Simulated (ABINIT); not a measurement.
MoSi₂: single-point calculation

System: MoSi₂ (I4/mmm, 3 atoms in the cell).
Method: Kohn-Sham DFT of a periodic cell, PBEsol, JTH PAW PBE v2.0, no spin polarisation (ABINIT 10.8.3).

The structure derives from an entry of the Crystallography Open Database.

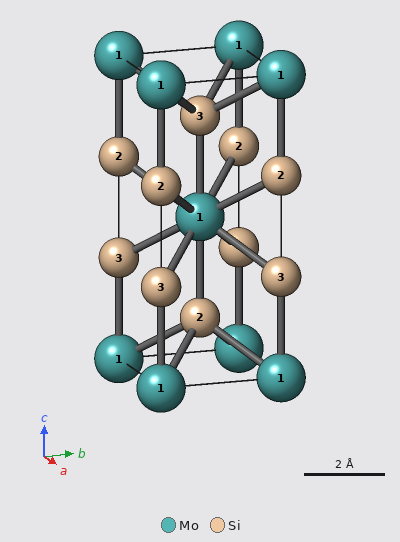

Fig. 1: The structure (ball-and-stick view of the cell 2 times as large as that of the calculation, set on its symmetry axes, seen slightly off an axis; atoms are numbered from 1 in the order of the input).

Input:
```
# Pseudopotentials
pp_dirpath "./"
pseudos "Mo.GGA_PBE-JTH.xml, Si.GGA_PBE-JTH.xml"

# Structure
acell 4.5352872291 4.5352872291 4.5352872291 Angstrom
rprim
    -0.3527891221     0.3527891221     0.8666485278
     0.3527891221    -0.3527891221     0.8666485278
     0.3527891221     0.3527891221    -0.8666485278
ntypat 2
znucl 42 14
natom 3
typat 1 2 2
xred
     0.0000000000     0.0000000000     0.0000000000
     0.6670000000     0.6670000000     0.0000000000
     0.3330000000     0.3330000000     0.0000000000

# Plane-wave basis
ecut 15.0
pawecutdg 30.0

# k points
kptopt 1
ngkpt 5 5 5
nshiftk 1
shiftk 0.0 0.0 0.0

# Exchange and correlation
ixc -116133

# Bands and occupations
nband 15
occopt 3
tsmear 0.05 eV

# SCF cycle
nstep 100
tolvrs 1.0e-9

# Output
iomode 3
prtwf 0
prtden 0
prteig 0
prtebands 0
enunit 1
```

Run as:
```bash
abinit run.abi > log 2>&1
```

The program's output:
```
.Version 10.8.3 of ABINIT
 Symmetries : space group I4/m m m (#139); Bravais tI (body-center tetrag.)
================================================================================
 Values of the parameters that define the memory need of the present run
     intxc =       0    ionmov =       0      iscf =      17    lmnmax =      18
     lnmax =       6     mgfft =      30  mpssoang =       3    mqgrid =    3001
     natom =       3  nloc_mem =       2    nspden =       1   nspinor =       1
    nsppol =       1      nsym =      16    n1xccc =       1    ntypat =       2
    occopt =       3   xclevel =       2
       mpw =         769          nfft =       27000          nkpt =          18
 PAW method is used; the additional fine FFT grid is defined by:
   mgfftf=        45    nfftf =     91125
================================================================================
================================================================================

--------------------------------------------------------------------------------
------------- Echo of variables that govern the present computation ------------
--------------------------------------------------------------------------------
 -outvars: echo values of preprocessed input variables --------
            acell      8.5704507653E+00  8.5704507653E+00  8.5704507653E+00 Bohr
              amu      9.59400000E+01  2.80855000E+01
             ecut      1.50000000E+01 Hartree
           enunit           1
              ixc     -116133
         kptrlatt        5    0    0      0    5    0      0    0    5
          kptrlen      3.02356180E+01
            natom           3
            nband          15
            ngfft          30      30      30
          ngfftdg          45      45      45
             nkpt          18
            nstep         100
             nsym          16
           ntypat           2
           occopt           3
        pawecutdg      3.00000000E+01 Hartree
         pawxcdev           0
           prtden           0
        prtebands           0
           prteig           0
            prtwf           0
            rprim     -3.5278912210E-01  3.5278912210E-01  8.6664852780E-01
                       3.5278912210E-01 -3.5278912210E-01  8.6664852780E-01
                       3.5278912210E-01  3.5278912210E-01 -8.6664852780E-01
          spgroup         139
           tolvrs      1.00000000E-09
           tsmear      1.83746611E-03 Hartree
            typat      1  2  2
           useylm           1
           xangst      0.0000000000E+00  0.0000000000E+00  0.0000000000E+00
                      -2.2290374952E-17  1.1306093313E-16  5.2432870003E+00
                      -1.1598451498E-16  1.6130175018E-16  2.6177130002E+00
            xcart      0.0000000000E+00  0.0000000000E+00  0.0000000000E+00
                      -4.2122703904E-17  2.1365419915E-16  9.9083764302E+00
                      -2.1917896817E-16  3.0481613146E-16  4.9467606465E+00
             xred      0.0000000000E+00  0.0000000000E+00  0.0000000000E+00
                       6.6700000000E-01  6.6700000000E-01  2.8365799430E-17
                       3.3300000000E-01  3.3300000000E-01  1.4161635997E-17
            znucl       42.00000   14.00000

================================================================================

 chkinp: Checking input parameters for consistency.

================================================================================
== DATASET  1 ==================================================================

--- !DatasetInfo
iteration_state: {dtset: 1, }
dimensions: {natom: 3, nkpt: 18, mband: 15, nsppol: 1, nspinor: 1, nspden: 1, mpw: 769, }
cutoff_energies: {ecut:  15.0, pawecutdg:  30.0, }
electrons: {nelect:   2.20000000E+01, charge:   0.00000000E+00, occopt:   3.00000000E+00, tsmear:   1.83746611E-03, }
meta: {optdriver: 0, ionmov: 0, optcell: 0, iscf: 17, paral_kgb: 0, }
...

 Real(R)+Recip(G) space primitive vectors, cartesian coordinates (Bohr,Bohr^-1):
 R(1)= -3.0235618  3.0235618  7.4275685  G(1)=  0.0000000  0.1653679  0.0673168
 R(2)=  3.0235618 -3.0235618  7.4275685  G(2)=  0.1653679  0.0000000  0.0673168
 R(3)=  3.0235618  3.0235618 -7.4275685  G(3)=  0.1653679  0.1653679  0.0000000
 Unit cell volume ucvol=  2.7160913E+02 bohr^3
 Angles (23,13,12)=  1.38683989E+02  1.38683989E+02  5.98570360E+01 degrees

 Coarse grid specifications (used for wave-functions):

 getcut: wavevector=  0.0000  0.0000  0.0000  ngfft=  30  30  30
         ecut(hartree)=     15.000   => boxcut(ratio)=   2.00943

 Fine grid specifications (used for densities):

 getcut: wavevector=  0.0000  0.0000  0.0000  ngfft=  45  45  45
         ecut(hartree)=     30.000   => boxcut(ratio)=   2.08437

--- Pseudopotential description ------------------------------------------------
- pspini: atom type   1  psp file is ./Mo.GGA_PBE-JTH.xml
 Pseudopotential format is: paw10
 basis_size (lnmax)=  6 (lmn_size= 18), orbitals=   0   0   1   1   2   2
 Spheres core radius: rc_sph= 2.20740211
 Shapefunction is SIN type: shapef(r)=[sin(pi*r/rshp)/(pi*r/rshp)]**2
 Radius for shape functions =  1.91008465
 Compensation charge density is not taken into account in XC energy/potential

- pspini: atom type   2  psp file is ./Si.GGA_PBE-JTH.xml
 Pseudopotential format is: paw10
 basis_size (lnmax)=  4 (lmn_size=  8), orbitals=   0   0   1   1
 Spheres core radius: rc_sph= 1.90944987
 Shapefunction is BESSEL type: shapef(r,l)=aa(1,l)*jl(q(1,l)*r)+aa(2,l)*jl(q(2,l)*r)
 Radius for shape functions =  1.60149249
 Compensation charge density is not taken into account in XC energy/potential

   8.17777348E+02                                ecore*ucvol(ha*bohr**3)
--------------------------------------------------------------------------------

================================================================================

--- !BeginCycle
iteration_state: {dtset: 1, }
solver: {iscf: 17, nstep: 100, nline: 4, wfoptalg: 10, }
tolerances: {tolvrs: 1.00E-09, }
...

     iter   Etot(hartree)      deltaE(h)  residm     nres2
 ETOT  1  -76.554200344401    -7.655E+01 1.021E+00 1.449E+01
 ETOT  2  -76.877280942174    -3.231E-01 3.316E-02 4.810E+00
 ETOT  3  -76.867451411294     9.830E-03 2.982E-02 4.594E-01
 ETOT  4  -76.867608830032    -1.574E-04 2.409E-03 2.656E-02
 ETOT  5  -76.868118916002    -5.101E-04 2.412E-03 6.591E-03
 ETOT  6  -76.868299093080    -1.802E-04 6.450E-04 7.738E-03
 ETOT  7  -76.868344435832    -4.534E-05 5.732E-04 1.591E-04
 ETOT  8  -76.868379934715    -3.550E-05 6.002E-04 4.444E-04
 ETOT  9  -76.868393538043    -1.360E-05 2.951E-04 3.578E-06
 ETOT 10  -76.868400307397    -6.769E-06 6.200E-04 1.020E-04
 ETOT 11  -76.868403635489    -3.328E-06 2.552E-04 3.758E-06
 ETOT 12  -76.868405492609    -1.857E-06 4.676E-04 1.091E-05
 ETOT 13  -76.868406521980    -1.029E-06 1.660E-04 1.598E-06
 ETOT 14  -76.868407112058    -5.901E-07 2.745E-04 1.437E-06
 ETOT 15  -76.868407460653    -3.486E-07 8.910E-05 2.407E-07
 ETOT 16  -76.868407670705    -2.101E-07 1.389E-04 4.765E-07
 ETOT 17  -76.868407798681    -1.280E-07 5.042E-05 6.109E-08
 ETOT 18  -76.868407877880    -7.920E-08 6.519E-05 7.768E-08
 ETOT 19  -76.868407927063    -4.918E-08 3.090E-05 4.316E-08
 ETOT 20  -76.868407957685    -3.062E-08 2.953E-05 5.353E-08
 ETOT 21  -76.868407976814    -1.913E-08 1.851E-05 1.513E-08
 ETOT 22  -76.868407988837    -1.202E-08 1.316E-05 8.478E-09
 ETOT 23  -76.868407996401    -7.565E-09 1.089E-05 4.834E-09
 ETOT 24  -76.868408001169    -4.768E-09 5.828E-06 7.024E-10

 At SCF step   24       nres2   =  7.02E-10 < tolvrs=  1.00E-09 =>converged.

 Cartesian components of stress tensor (hartree/bohr^3)
  sigma(1 1)=  7.91286596E-05  sigma(3 2)=  0.00000000E+00
  sigma(2 2)=  7.91286596E-05  sigma(3 1)=  0.00000000E+00
  sigma(3 3)=  9.24537276E-05  sigma(2 1)=  0.00000000E+00

--- !ResultsGS
iteration_state: {dtset: 1, }
comment   : Summary of ground state results
lattice_vectors:
- [ -3.0235618,   3.0235618,   7.4275685, ]
- [  3.0235618,  -3.0235618,   7.4275685, ]
- [  3.0235618,   3.0235618,  -7.4275685, ]
lattice_lengths: [   8.57045,    8.57045,    8.57045, ]
lattice_angles: [138.684, 138.684,  59.857, ] # degrees, (23, 13, 12)
lattice_volume:   2.7160913E+02
convergence: {deltae: -4.768E-09, res2:  7.024E-10, residm:  5.828E-06, diffor: null, }
etotal    :  -7.68684080E+01
entropy   :   0.00000000E+00
fermie    :   4.51656389E-01
cartesian_stress_tensor: # hartree/bohr^3
- [  7.91286596E-05,   0.00000000E+00,   0.00000000E+00, ]
- [  0.00000000E+00,   7.91286596E-05,   0.00000000E+00, ]
- [  0.00000000E+00,   0.00000000E+00,   9.24537276E-05, ]
pressure_GPa:  -2.4587E+00
xred      :
- [  0.0000E+00,   0.0000E+00,   0.0000E+00, Mo]
- [  6.6700E-01,   6.6700E-01,   2.8366E-17, Si]
- [  3.3300E-01,   3.3300E-01,   1.4162E-17, Si]
cartesian_forces: # hartree/bohr
- [ -0.00000000E+00,  -5.78241159E-19,  -0.00000000E+00, ]
- [  9.31483639E-20,   2.11699242E-18,  -5.47225438E-03, ]
- [ -9.31483639E-20,  -1.53875126E-18,   5.47225438E-03, ]
force_length_stats: {min:   5.78241159E-19, max:   5.47225438E-03, mean:   3.64816958E-03, }
...

 Integrated electronic density in atomic spheres:
 ------------------------------------------------
 Atom  Sphere_radius  Integrated_density
    1        2.20740         11.41236348
    2        1.90945          1.54528700
    3        1.90945          1.54528700

================================================================================

 ----iterations are completed or convergence reached----

 Mean square residual over all n,k,spin=   36.498E-09; max=  58.277E-07
 reduced coordinates (array xred) for    3 atoms
       0.000000000000      0.000000000000      0.000000000000
       0.667000000000      0.667000000000      0.000000000000
       0.333000000000      0.333000000000      0.000000000000
 rms dE/dt=  3.3187E-02; max dE/dt=  4.0646E-02; dE/dt below (all hartree)
    1       0.000000000000      0.000000000000      0.000000000000
    2       0.040645544435      0.040645544435     -0.040645544435
    3      -0.040645544435     -0.040645544435      0.040645544435

 cartesian coordinates (angstrom) at end:
    1      0.00000000000000     0.00000000000000     0.00000000000000
    2     -0.00000000000000     0.00000000000000     5.24328700033304
    3     -0.00000000000000     0.00000000000000     2.61771300016627

 cartesian forces (hartree/bohr) at end:
    1     -0.00000000000000    -0.00000000000000    -0.00000000000000
    2      0.00000000000000     0.00000000000000    -0.00547225437572
    3     -0.00000000000000    -0.00000000000000     0.00547225437572
 frms,max,avg= 2.5796455E-03 5.4722544E-03   0.000E+00  0.000E+00  0.000E+00 h/b

 cartesian forces (eV/Angstrom) at end:
    1     -0.00000000000000    -0.00000000000000    -0.00000000000000
    2      0.00000000000000     0.00000000000000    -0.28139463394680
    3     -0.00000000000000    -0.00000000000000     0.28139463394680
 frms,max,avg= 1.3265070E-01 2.8139463E-01   0.000E+00  0.000E+00  0.000E+00 e/A
 length scales=  8.570450765326  8.570450765326  8.570450765326 bohr
              =  4.535287229100  4.535287229100  4.535287229100 angstroms
 Fermi (or HOMO) energy (eV) =  12.29020   Average Vxc (eV)= -12.30290
 Eigenvalues (   eV  ) for nkpt=  18  k points:
 kpt#   1, nband= 15, wtk=  0.00800, kpt=  0.0000  0.0000  0.0000 (reduced coord)
 -48.55211  -22.72774  -22.64024  -22.64024   -1.37806    5.74253    8.62403    9.04607
   9.43687    9.43687   12.52144   15.18839   15.24206   15.75068   15.75068
 prteigrs : prtvol=0 or 1, do not print more k-points.

--- !EnergyTerms
iteration_state     : {dtset: 1, }
comment             : Components of total free energy in Hartree
kinetic             :  1.30303563989715E+01
hartree             :  1.64544237363603E+01
xc                  : -8.75712546360380E+00
Ewald energy        : -6.27502804137117E+01
psp_core            :  3.01086107837705E+00
local_psp           : -4.99354170265907E+01
PAW spherical_terms :  1.20788928975702E+01
internal            : -7.68682887926271E+01
'-kT*entropy'       : -1.15819187451789E-04
total_energy        : -7.68684046118146E+01
total_energy_eV     : -2.09169584800443E+03
...

--- !EnergyTermsDC
iteration_state     : {dtset: 1, }
comment             : '"Double-counting" decomposition of free energy'
band_energy         : -4.84010500860201E+00
Ewald energy        : -6.27502804137117E+01
psp_core            :  3.01086107837705E+00
xc_dc               : -1.65230771048208E+01
PAW spherical_terms :  4.23430926677574E+00
internal            : -7.68682921819817E+01
'-kT*entropy'       : -1.15819187451789E-04
total_energy_dc     : -7.68684080011691E+01
total_energy_dc_eV  : -2.09169594023347E+03
...

--- !EnergyTermsWithPAWCore
iteration_state     : {dtset: 1, }
comment             : 'Components of total free energy, including PAW core contributions'
Total energy        : -4.62595834073453E+03
Total energy DC     : -4.62595834412389E+03
Total energy (eV)   : -1.25878739167545E+05
Total energy DC (eV): -1.25878739259774E+05
...

 Cartesian components of stress tensor (hartree/bohr^3)
  sigma(1 1)=  7.91286596E-05  sigma(3 2)=  0.00000000E+00
  sigma(2 2)=  7.91286596E-05  sigma(3 1)=  0.00000000E+00
  sigma(3 3)=  9.24537276E-05  sigma(2 1)=  0.00000000E+00

-Cartesian components of stress tensor (GPa)         [Pressure= -2.4587E+00 GPa]
- sigma(1 1)=  2.32804554E+00  sigma(3 2)=  0.00000000E+00
- sigma(2 2)=  2.32804554E+00  sigma(3 1)=  0.00000000E+00
- sigma(3 3)=  2.72008258E+00  sigma(2 1)=  0.00000000E+00

== END DATASET(S) ==============================================================
================================================================================

 -outvars: echo values of variables after computation  --------
            acell      8.5704507653E+00  8.5704507653E+00  8.5704507653E+00 Bohr
           etotal     -7.6868408001E+01
            fcart     -0.0000000000E+00 -5.7824115866E-19 -0.0000000000E+00
                       9.3148363861E-20  2.1169924192E-18 -5.4722543757E-03
                      -9.3148363861E-20 -1.5387512605E-18  5.4722543757E-03
            rprim     -3.5278912210E-01  3.5278912210E-01  8.6664852780E-01
                       3.5278912210E-01 -3.5278912210E-01  8.6664852780E-01
                       3.5278912210E-01  3.5278912210E-01 -8.6664852780E-01
           strten      7.9128659574E-05  7.9128659574E-05  9.2453727574E-05
                       0.0000000000E+00  0.0000000000E+00  0.0000000000E+00
           xangst      0.0000000000E+00  0.0000000000E+00  0.0000000000E+00
                      -2.2290374952E-17  1.1306093313E-16  5.2432870003E+00
                      -1.1598451498E-16  1.6130175018E-16  2.6177130002E+00
             xred      0.0000000000E+00  0.0000000000E+00  0.0000000000E+00
                       6.6700000000E-01  6.6700000000E-01  2.8365799430E-17
                       3.3300000000E-01  3.3300000000E-01  1.4161635997E-17
 Calculation completed.
```

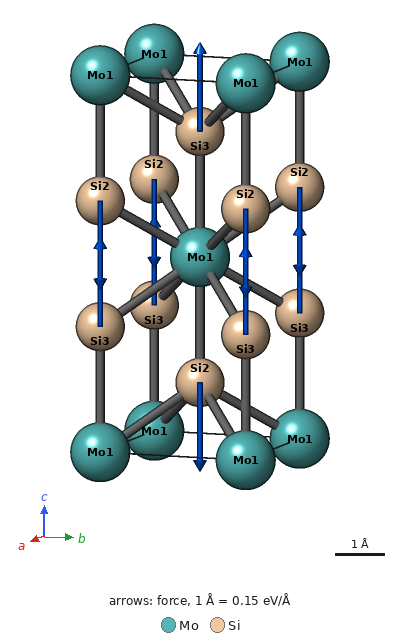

Fig. 2: Forces on the atoms as blue arrows (ball-and-stick view of the cell 2 times as large as that of the calculation, set on its symmetry axes, seen slightly off an axis; atoms are numbered from 1 in the order of the input). The largest act on Si2, Si3 (0.28 eV/Å). 

Results in brief:

| quantity | value |
| --- | --- |
| outcome | converged |
| space group (tolerance 0.01 Å) | I4/mmm (139) |
| electrons treated | 22 |
| free energy | −2091.6959 eV |
| Fermi energy | 12.290 eV |
| gap on the k-point mesh | none (metallic) |
| pressure | −2.46 GPa |
| largest force (length of the vector) | 0.281 eV/Å |
| hardware | 1 thread of Arm Neoverse V1, 24 GiB of memory available, shared host |
| wall time | 40 s |
| peak memory | 0.11 GiB |

Remarks:

The k-point mesh may be coarse for a cell of this size, so the results may not be converged.
